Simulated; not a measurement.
**Ta2O5: a failed or faulty run and its cure**

System: Ta2O5 (7 atoms in the cell).
Method of run A: DFT, PBEsol, plane waves, PAW, Ueff = -5 eV on Ta d, no spin polarisation.

The structure derives from a Materials Project entry. Some settings of this run were made unusual or wrong on purpose. Text and figures count atoms from 1; the logs count them from 0 in places.

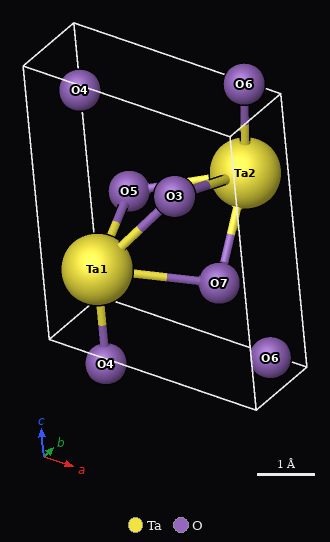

Fig. 1: The structure as given in the input (ball-and-stick view of the cell of the calculation, seen slightly off an axis; atoms are numbered from 1 in the order of the input). An atom can appear more than once, as a periodic image.

**The input, run A**
```yaml
crystal:
  lattice:
    - [2.9621467559, -2.5380406594, 0.0166874682]
    - [2.9621467559, 2.5380406594, 0.0166874682]
    - [-2.6788125954, 0.0, 5.0872750641]
  atoms:
    - { symbol: Ta, position: [0.2312115468, 0.1509661098, 0.2922341406] }
    - { symbol: Ta, position: [0.8490338902, 0.7687884532, 0.7077658594] }
    - { symbol: O, position: [0.6331897694, 0.2241584648, 0.6514832749] }
    - { symbol: O, position: [0.2412721201, 0.1119475761, 0.9563142977] }
    - { symbol: O, position: [0.2720772923, 0.7231161459, 0.4983836139] }
    - { symbol: O, position: [0.8880524239, 0.7587278799, 0.0436857023] }
    - { symbol: O, position: [0.7758415352, 0.3668102306, 0.3485167251] }
basis:
  ecutwfc: 420
kpoints:
  mp_grid: { grid: [8, 8, 6] }
hamiltonian:
  xc: pbesol
  hubbard: { sites: [{ species: Ta, l: d, u_eff: -5.0 }] }
scf:
  occupations: { method: gaussian, width: 0.05 }
  max_iter: 50
output:
  forces: true
  eigenvalues: true
  stress: true
```

Launched with:
```bash
dft run input.yaml --threads 2 --pin off --max-ram 5120MiB --backend cpu --events-out ev --progress --plain --runs-dir out
```

Hardware: 2 threads of Arm Neoverse V1, 24 GiB of memory available, shared host.

**Output, shortened to warnings, some set-up lines, iterations and results (run A)**
```
Basis set: ecut = 420 eV, 1519 PW (Γ), exchange–correlation on 54×54×80 points (8 copies of the dense FFT grid, shifted against one another)
Symmetry: 1 space group operations
k-points: 196 of 384 (time reversal used)
Initial density: superposition of atomic densities (chi_scale 0.1, normalization cell, long waves of neutral atoms under a Hubbard term (reshape's long-wave potential 0.03 eV rms, cloud 2.36 Å wide))
[...]
SCF iter   1: F=—  HF=-22433.341920 eV  |F-HF|=—  |Δ(HF+E_count)|=         —  Δρ=6.11e-2  dr2=2.53e0  ethr=3.10e-3  ⟨swp⟩=6.0  Hψ=28606  notcnv=0
SCF iter   2: F=—  HF=-22432.871453 eV  |F-HF|=—  |Δ(HF+E_count)|=   4.70e-1  Δρ=3.50e-2  dr2=9.02e-1  ethr=3.10e-3  ⟨swp⟩=2.0  Hψ=9422  notcnv=0  defer=378
SCF iter   3: F=—  HF=-22432.661778 eV  |F-HF|=—  |Δ(HF+E_count)|=   2.10e-1  Δρ=2.03e-2  dr2=2.75e-1  ethr=1.61e-3  ⟨swp⟩=2.0  Hψ=11273  notcnv=0  defer=378
SCF iter   4: F=—  HF=-22432.609269 eV  |F-HF|=—  |Δ(HF+E_count)|=   5.25e-2  Δρ=4.28e-3  dr2=1.90e-2  ethr=4.92e-4  ⟨swp⟩=2.0  Hψ=10779  notcnv=0  defer=377
SCF iter   5: F=—  HF=-22432.612529 eV  |F-HF|=—  |Δ(HF+E_count)|=   3.26e-3  Δρ=1.65e-3  dr2=1.97e-3  ethr=3.39e-5  ⟨swp⟩=2.5  Hψ=11019  notcnv=0  defer=376
SCF iter   6: F=—  HF=-22432.613318 eV  |F-HF|=—  |Δ(HF+E_count)|=   7.89e-4  Δρ=1.36e-3  dr2=1.23e-3  ethr=3.52e-6  ⟨swp⟩=2.0  Hψ=10401  notcnv=0  defer=376
SCF iter   7: F=—  HF=-22432.613211 eV  |F-HF|=—  |Δ(HF+E_count)|=   1.07e-4  Δρ=2.92e-4  dr2=7.54e-5  ethr=2.19e-6  ⟨swp⟩=2.0  Hψ=9831  notcnv=0  defer=376
SCF iter   8: F=—  HF=-22432.613284 eV  |F-HF|=—  |Δ(HF+E_count)|=   7.30e-5  Δρ=9.70e-5  dr2=7.76e-6  ethr=1.35e-7  ⟨swp⟩=2.0  Hψ=9622  notcnv=0  defer=376
SCF iter   9: F=—  HF=-22432.613289 eV  |F-HF|=—  |Δ(HF+E_count)|=   4.49e-6  Δρ=9.65e-5  dr2=6.55e-6  ethr=1.39e-8  ⟨swp⟩=2.0  Hψ=10312  notcnv=0  defer=376
SCF iter  10: F=—  HF=-22432.613288 eV  |F-HF|=—  |Δ(HF+E_count)|=   5.93e-7  Δρ=1.24e-5  dr2=1.25e-7  ethr=1.17e-8  ⟨swp⟩=2.0  Hψ=9729  notcnv=0  defer=376
SCF iter  11: F=-22432.613288 eV  HF=-22432.613288 eV  |F-HF|=6.01e-9  |Δ(HF+E_count)|=   1.48e-7  Δρ=2.90e-6  dr2=8.20e-9  ethr=1.79e-10  ⟨swp⟩=11.0  Hψ=27597  notcnv=0
SCF 1 converged in 11 iterations: F = -22432.613288 eV  dr2 = 8.20e-9
SCF converged after 11 iterations
Free energy (F): -22432.613288 eV
Harris-Foulkes:  -22432.613288 eV  (|F-HF|=6.01e-9)
Internal energy: -22432.613288 eV  (E = F + TS)
E sigma→0 (E₀):  -22432.613288 eV
Fermi energy:    11.710301 eV
--- Per-component energies (eV) ---
  E_band       = -346.102200
  E_kinetic    = 1601.625108
  E_local      = -3181.450243  (includes V_loc(G=0)·N_el)
  E_nonlocal   = 277.057844
  E_hartree    = 1121.937800
  E_xc         = -796.215027
  E_vxc        = -872.443987  (∫ρ·V_xc dr)
  E_hubbard    = -10.718338  (on-site DFT+U / exact-exchange correction)
  E_vhub       = -5.804060  (the Hubbard potential's part of the band-sum identity)
  E_paw        = -17306.781821  (= ΣΔE_a)
  E_vpaw       = -408.974041  (= ΣTr[D̂ρ^β])
  E_aug_tail   = 0.012416  (compensation charges beyond the density's cutoff)
  E_ewald      = -4138.684760
  E_core_change = 0.603732  (= ΣΔE_core)
  E_smearing   = -0.000000  (= −TS)
  E_closure    = -0.000000  (closes the sum)
  Σ components = -22432.613288   (vs F -22432.613288, Δ=0.00e0)
--- Forces (eV/Å), atoms counted from 1 ---
  atom   1  Ta    -0.08711140    -0.02234309    -0.12628094
  atom   2  Ta     0.06483042     0.03373845     0.08718399
  atom   3  O     -0.13796898    -0.16247702    -0.00472147
  atom   4  O     -0.01110433     0.03719584     0.06816574
  atom   5  O      0.17888883     0.14905431     0.13564323
  atom   6  O      0.01180644     0.06192023    -0.13614836
  atom   7  O     -0.01934032    -0.09708215    -0.02384700
  max |Σ_I F_I| component: 6.57e-6 eV/Å
--- Stress (GPa, compression-positive) ---
       -1.793478       0.001483      -0.243637
        0.001483      -1.796212      -0.156428
       -0.243637      -0.156428      -4.032782
  P = ⅓ Tr σ = -2.5408 GPa (-25.408 kbar)
Occupation matrices written to [file]
```

**What should be changed in this input?**

The input was spoiled on purpose: an enormous or negative U (`hamiltonian.hubbard`). Such a U lies far outside the physical range. The run converged all the same; its numbers are those of the faulty input and shouldn't be used.

A run of the same system that converges differs from this input as follows (lines with − go, lines with + come):
```diff
-  hubbard: { sites: [{ species: Ta, l: d, u_eff: -5.0 }] }
-  max_iter: 50
```

**Output, shortened to warnings, some set-up lines, iterations and results (run B)**
```
Basis set: ecut = 420 eV, 1519 PW (Γ), exchange–correlation on 54×54×80 points (8 copies of the dense FFT grid, shifted against one another)
Symmetry: 1 space group operations
k-points: 196 of 384 (time reversal used)
Initial density: superposition of atomic densities (neutral atoms: chi_scale 0, normalization atom), corrected by the library's trained network
[...]
SCF iter   1: F=—  HF=-22422.115852 eV  |F-HF|=—  |Δ(HF+E_count)|=         —  Δρ=1.99e-2  dr2=2.57e-1  ethr=1.77e-3  ⟨swp⟩=6.0  Hψ=28580  notcnv=0
SCF iter   2: F=—  HF=-22422.066244 eV  |F-HF|=—  |Δ(HF+E_count)|=   4.96e-2  Δρ=5.95e-3  dr2=1.88e-2  ethr=4.59e-4  ⟨swp⟩=2.1  Hψ=11988  notcnv=0  defer=388
SCF iter   3: F=—  HF=-22422.063388 eV  |F-HF|=—  |Δ(HF+E_count)|=   2.86e-3  Δρ=2.50e-3  dr2=2.65e-3  ethr=3.36e-5  ⟨swp⟩=2.0  Hψ=10367  notcnv=0  defer=192
SCF iter   4: F=—  HF=-22422.063750 eV  |F-HF|=—  |Δ(HF+E_count)|=   3.62e-4  Δρ=3.57e-4  dr2=9.14e-5  ethr=4.73e-6  ⟨swp⟩=3.0  Hψ=13678  notcnv=0  defer=192
SCF iter   5: F=—  HF=-22422.063770 eV  |F-HF|=—  |Δ(HF+E_count)|=   1.98e-5  Δρ=2.79e-4  dr2=5.30e-5  ethr=1.63e-7  ⟨swp⟩=2.0  Hψ=10380  notcnv=0  defer=192
SCF iter   6: F=—  HF=-22422.063763 eV  |F-HF|=—  |Δ(HF+E_count)|=   6.71e-6  Δρ=5.98e-5  dr2=2.76e-6  ethr=9.46e-8  ⟨swp⟩=2.0  Hψ=9614  notcnv=0  defer=192
SCF iter   7: F=—  HF=-22422.063763 eV  |F-HF|=—  |Δ(HF+E_count)|=   3.09e-7  Δρ=1.81e-5  dr2=2.59e-7  ethr=4.93e-9  ⟨swp⟩=2.0  Hψ=9288  notcnv=0  defer=192
SCF iter   8: F=-22422.063763 eV  HF=-22422.063763 eV  |F-HF|=3.96e-8  |Δ(HF+E_count)|=   1.55e-7  Δρ=9.67e-6  dr2=6.03e-8  ethr=1.79e-10  ⟨swp⟩=9.1  Hψ=27936  notcnv=0
SCF 1 converged in 8 iterations: F = -22422.063763 eV  dr2 = 6.03e-8
SCF converged after 8 iterations
Free energy (F): -22422.063763 eV
Harris-Foulkes:  -22422.063763 eV  (|F-HF|=3.96e-8)
Internal energy: -22422.063763 eV  (E = F + TS)
E sigma→0 (E₀):  -22422.063763 eV
Fermi energy:    12.159239 eV
--- Per-component energies (eV) ---
  E_band       = -340.947959
  E_kinetic    = 1602.377049
  E_local      = -3180.564942  (includes V_loc(G=0)·N_el)
  E_nonlocal   = 276.040174
  E_hartree    = 1121.546699
  E_xc         = -796.647644
  E_vxc        = -873.022632  (∫ρ·V_xc dr)
  E_paw        = -17306.746566  (= ΣΔE_a)
  E_vpaw       = -408.883227  (= ΣTr[D̂ρ^β])
  E_aug_tail   = 0.012494  (compensation charges beyond the density's cutoff)
  E_ewald      = -4138.684760
  E_core_change = 0.603732  (= ΣΔE_core)
  E_smearing   = -0.000000  (= −TS)
  E_closure    = -0.000000  (closes the sum)
  Σ components = -22422.063763   (vs F -22422.063763, Δ=0.00e0)
--- Forces (eV/Å), atoms counted from 1 ---
  atom   1  Ta    -0.01208397    -0.07525070    -0.03927933
  atom   2  Ta    -0.01414268    -0.01977116    -0.00240846
  atom   3  O     -0.10969210    -0.06394195    -0.00965632
  atom   4  O      0.01016293    -0.00756494    -0.03752530
  atom   5  O      0.18646271     0.15000282     0.14144921
  atom   6  O     -0.00942263     0.01726341    -0.03365555
  atom   7  O     -0.05128794    -0.00077484    -0.01890395
  max |Σ_I F_I| component: 3.74e-5 eV/Å
--- Stress (GPa, compression-positive) ---
        0.097705       0.009701       0.001855
        0.009701       0.392073      -0.150970
        0.001855      -0.150970      -0.041457
  P = ⅓ Tr σ = 0.1494 GPa (1.494 kbar)
```

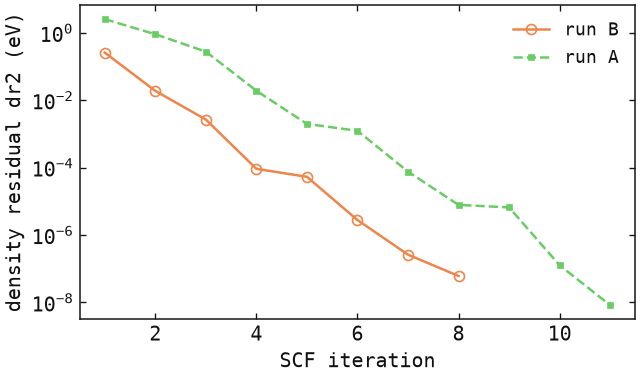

Fig. 2: Convergence of the two runs: density residual dr2 against the SCF iteration. Run B takes 8 iterations in all, and run A takes 11.

**The two runs side by side**

| quantity | run A | run B |
| --- | --- | --- |
| outcome | converged | converged |
| free energy per atom (eV) | −3204.6590 | −3203.1520 |
| gap on the mesh (eV) | 2.03 | 2.40 |
| pressure (GPa) | −2.54 | 0.15 |
| largest force (eV/Å) | 0.269 | 0.278 |
| SCF iterations | 11 | 8 |
| irreducible k-points | 196 | 196 |
| plane waves at Γ | 1519 | 1519 |
| wall time (shared host) | 37 s | 24 s |

The total energies belong to different models, so their difference says nothing on which is more stable or more accurate. The gap on the mesh goes from 2.03 to 2.40 eV. The pressure goes from −2.54 to 0.15 GPa. U penalises partly filled orbitals: filled states of the shell move down and empty ones up, so the larger U gives the wider gap. The SCF takes 8 iterations against 11. On the same kind of shared host run B took about 0.65 times as long. The two runs start from different initial densities, which also moves the count.

Notes on run B: Spin–orbit coupling is left out, which matters for Ta.
